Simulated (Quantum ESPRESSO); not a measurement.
## Energy of SiS2 along an even scaling of the cell

System: SiS2 (I-42d, 6 atoms in the cell).
Method: Kohn-Sham DFT of a periodic cell, PBEsol, GBRV 1.5 PBEsol, no spin polarisation (Quantum ESPRESSO 7.5).

The 7 runs differ only in the geometry, by an even scaling of the cell at fixed fractional positions. The structure derives from a Materials Project entry.

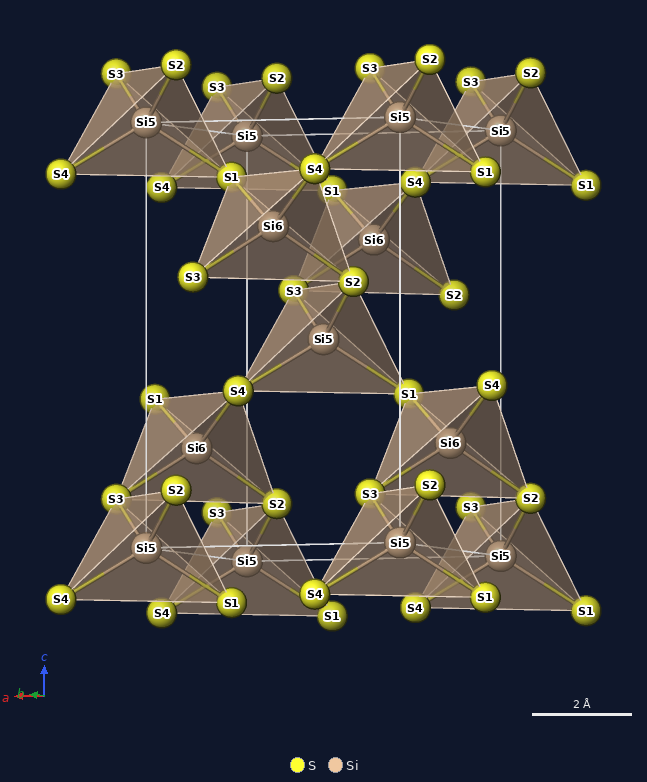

Figure 1. The structure of run 4 (polyhedral view of the cell 2 times as large as that of the calculation, set on its symmetry axes, seen at an oblique angle; polyhedra are completed across the faces of the cell; atoms are numbered from 1 in the order of the input). An atom can appear more than once, as a periodic image.

### Input of run 4
```
&CONTROL
  calculation = 'scf'
  prefix = 'pwscf'
  outdir = './tmp'
  pseudo_dir = './pseudo'
  tstress = .true.
  disk_io = 'nowf'
/
&SYSTEM
  ibrav = 0
  nat = 6
  ntyp = 2
  ecutwfc = 45
  ecutrho = 360
  nbnd = 24
  occupations = 'smearing'
  smearing = 'fd'
  degauss = 0.00367493
/
&ELECTRONS
  conv_thr = 1.2d-09
  electron_maxstep = 120
  mixing_beta = 0.5
/
ATOMIC_SPECIES
S     32.0600 s_pbesol_v1.4.uspp.F.UPF
Si    28.0850 si_pbesol_v1.uspp.F.UPF
CELL_PARAMETERS angstrom
  -2.7796146958    2.7796146958    4.3369798791
   2.7796146958   -2.7796146958    4.3369798791
   2.7796146958    2.7796146958   -4.3369798791
ATOMIC_POSITIONS crystal
S      0.6579888700    0.6250000000    0.5329888700
S      0.3750000000    0.9079888700    0.0329888700
S      0.8750000000    0.3420111300    0.9670111300
S      0.0920111300    0.1250000000    0.4670111300
Si     0.0000000000    0.0000000000    0.0000000000
Si     0.7500000000    0.2500000000    0.5000000000
K_POINTS automatic
7 7 7 0 0 0
```

Command:
```bash
OMP_NUM_THREADS=1 mpirun -n 2 pw.x -nk 2 -in pw.in > pw.out
```

Lattice vectors (Å) and fractional positions of run 4:
```
  -2.779615    2.779615    4.336980
   2.779615   -2.779615    4.336980
   2.779615    2.779615   -4.336980
S   0.657989  0.625000  0.532989
S   0.375000  0.907989  0.032989
S   0.875000  0.342011  0.967011
S   0.092011  0.125000  0.467011
Si  0.000000  0.000000  0.000000
Si  0.750000  0.250000  0.500000
```

Run 3 differs from it as follows:
```diff
-  -2.7796146958    2.7796146958    4.3369798791
-   2.7796146958   -2.7796146958    4.3369798791
-   2.7796146958    2.7796146958   -4.3369798791
+  -2.7609590015    2.7609590015    4.3078717545
+   2.7609590015   -2.7609590015    4.3078717545
+   2.7609590015    2.7609590015   -4.3078717545
```

### Results, with one run withheld

| run | volume per atom (Å³) | free energy per atom, from the lowest run given (meV) | pressure (GPa) | gap on the mesh (eV) |
| --- | --- | --- | --- | --- |
| 1 | 20.999 | 22.74 | 5.65 | 3.02 |
| 2 | 21.446 | 9.90 | 3.59 | 3.06 |
| 3 | 21.892 | ? | ? | ? |
| 4 | 22.339 | 0.00 | 0.08 | 3.12 |
| 5 | 22.786 | 1.88 | −1.41 | 3.15 |
| 6 | 23.233 | 7.71 | −2.75 | 3.17 |
| 7 | 23.679 | 17.07 | −3.95 | 3.15 |

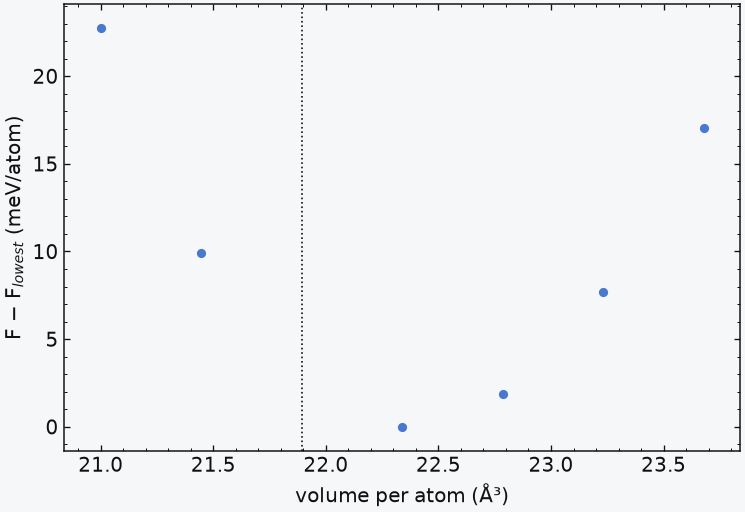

Figure 2. Free energy per atom of the runs given; the dotted line marks run 3.

Fit the runs given and predict run 3.

A cubic polynomial in V^(−2/3) (the Birch–Murnaghan form), fitted to the 6 runs given, misses them by under 0.01 meV per atom. With x = V^(−2/3) − 0.12592 Å⁻², it reads F = −0.0036155 − 95.275 x + 7.7432e+05 x² + 1.0282e+06 x³ (meV per atom). At run 3 it gives 2.52 meV per atom, and the run itself gives 2.51. The slope of the fit gives a pressure −dF/dV of 1.75 GPa there, and the run prints 1.74 GPa. The fit has its minimum at 22.363 Å³ per atom, where V d²F/dV² gives 78.3 GPa. Cell shape and fractional positions are held, so this is the stiffness under even scaling; the relaxed bulk modulus wasn't computed. The gap on the mesh lies between 3.02 eV (run 1) and 3.17 eV (run 6); run 3 has 3.09 eV. These are gaps of this functional on this mesh, which can miss the band edges; they aren't the measured gap.

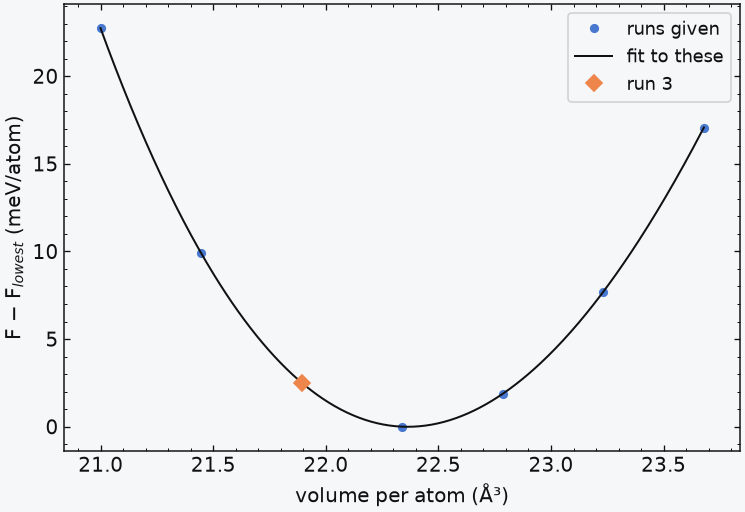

Figure 3. The fit and the withheld run.

### Some lines of the output (run 3)
```
[...]
     number of k points=    40  Fermi-Dirac smearing, width (Ry)=  0.0037
     total energy              =    -115.42495668 Ry
     total energy              =    -115.44563328 Ry
     total energy              =    -115.44795401 Ry
     total energy              =    -115.44822110 Ry
     total energy              =    -115.44832433 Ry
     total energy              =    -115.44833396 Ry
     total energy              =    -115.44833529 Ry
     total energy              =    -115.44833535 Ry
     the Fermi energy is     4.7427 ev
!    total energy              =    -115.44833536 Ry
     The total energy is F=E-TS. E is the sum of the following terms:
     Computing stress (Cartesian axis) and pressure
          total   stress  (Ry/bohr**3)                   (kbar)     P=       17.40
```

Cost: 7 timed runs behind this (PBEsol single point; inputs of 6 atoms) took 59 to 69 s of wall time each (median 60 s), on 2 MPI ranks of AMD EPYC 7R43 (Zen 3). The hosts were shared with other jobs, which can slow a run.
